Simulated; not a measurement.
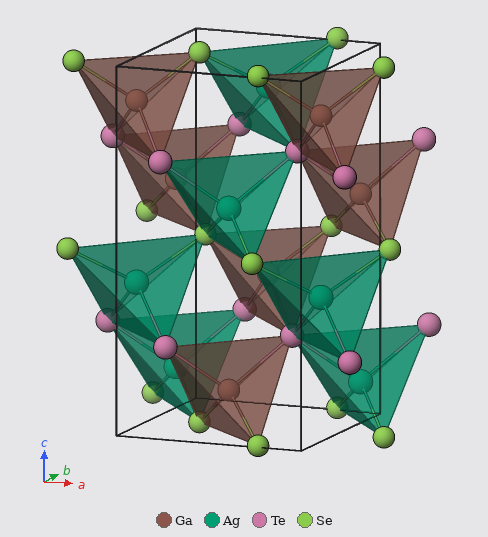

The crystal in a polyhedral representation, seen slightly off an axis. The edges of the conventional unit cell are marked. A few atoms beyond the faces are included.

The cell is given by a = 6.099 Å, b = 6.309 Å, c = 11.519 Å, α = 90.00°, β = 90.00°, γ = 90.00°.

The composition is GaAgTeSe.

> Which of the Bravais lattices applies?

Body-centred orthorhombic.

> Name the space group.

I2_12_12_1 (No. 24), with Ga on 4c, Ag on 4c, Te on 4a and Se on 4b.

> What does the coordination shell of Ag look like?

Two Te and two Se in a distorted tetrahedral arrangement (about 2.8 Å to Te, 2.7 Å to Se).

> How many neighbours does Se have, and of what kind?

Each Se has two Ga and two Ag in a distorted tetrahedral arrangement (about 2.4 Å to Ga, 2.7 Å to Ag).

> How do the bonded atoms link up through the crystal?

The bonds build a three-dimensional framework.

Starting structure: a structure listed in the Materials Project. Earlier steps of the study, as a rule a relaxation of our own, may have changed the cell and positions, so they can lie some per cent off the listed ones. It was the input of a calculation with the program.

Time and hardware: the PBE0 single point behind this (8 atoms in its input) needed 8 min of wall time on 4 threads of Arm Neoverse V1, with a peak memory of 4.4 GiB. Command: `dft run input.yaml --threads 4 --pin off --max-ram 5529MiB --backend cpu --events-out ev --progress --plain --runs-dir out`. The host was shared, and the program was a development build.
